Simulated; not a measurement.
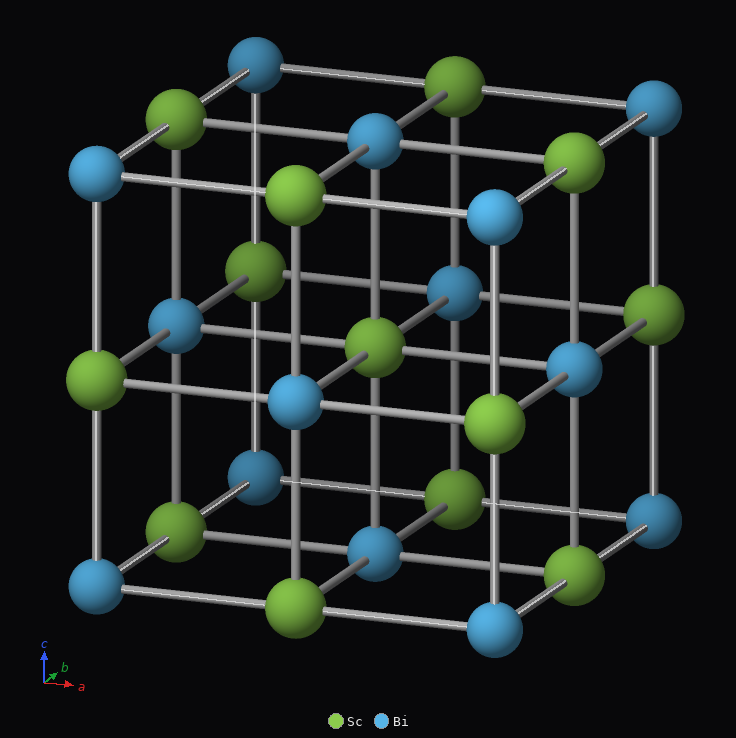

View slightly off an axis, drawn as a ball-and-stick model. The box is the conventional unit cell; atoms on or close to its faces, edges and corners are drawn wherever they repeat. Cell: a = 6.03 Å, b = 6.03 Å, c = 6.03 Å, α = 90.00°, β = 90.00°, γ = 90.00°.

The initial geometry was a structure listed in the Materials Project. Earlier steps of the study may have refined or changed the cell and positions. A calculation with the program used it as input.

State composition, symmetry and coordination.

Answer. Its composition is ScBi. It is face-centred cubic, space group Fm-3m (No. 225). The prototype is rock salt (NaCl type). The cell has 8 atoms, namely 4 Sc, 4 Bi. Around each Sc lie six Bi in an octahedral arrangement at about 3.0 Å. Bi is linked to six Sc in an octahedral arrangement at about 3.0 Å. The bonds build a three-dimensional framework.

Computational set-up: DFT LDA, scalar-relativistic, plane waves, PAW, plane-wave cutoff 420 eV, k-points about 0.15 Å⁻¹ apart, Gaussian smearing of 0.1 eV, no spin polarisation.

What does the calculation say: metal or gapped?

Answer. A metal: bands cross the Fermi level.

What charge does Bader's analysis assign to each element?

Answer. Sc +1.37 e; Bi -1.37 e.

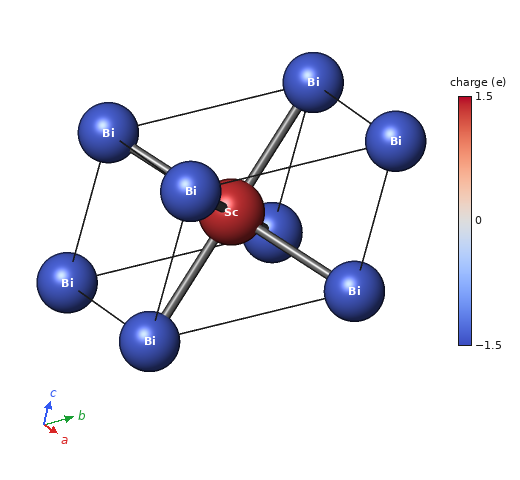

The atoms coloured by those charges. The run's cell of 2 atoms is drawn, so axes and origin can differ from the first picture.

Has the structure come to rest?

Answer. No. All forces vanish to within 0.01 eV/Å. The pressure is -4.7 GPa, so the cell would contract.

The LDA single point behind this (2 atoms in its input) needed 35 s of wall time on one thread of Arm Neoverse N1. Command: `dft run input.yaml --threads 1 --pin off --max-ram 2560MiB --backend cpu --events-out ev --progress --plain --runs-dir out`. The host was shared, and the program was a development build.
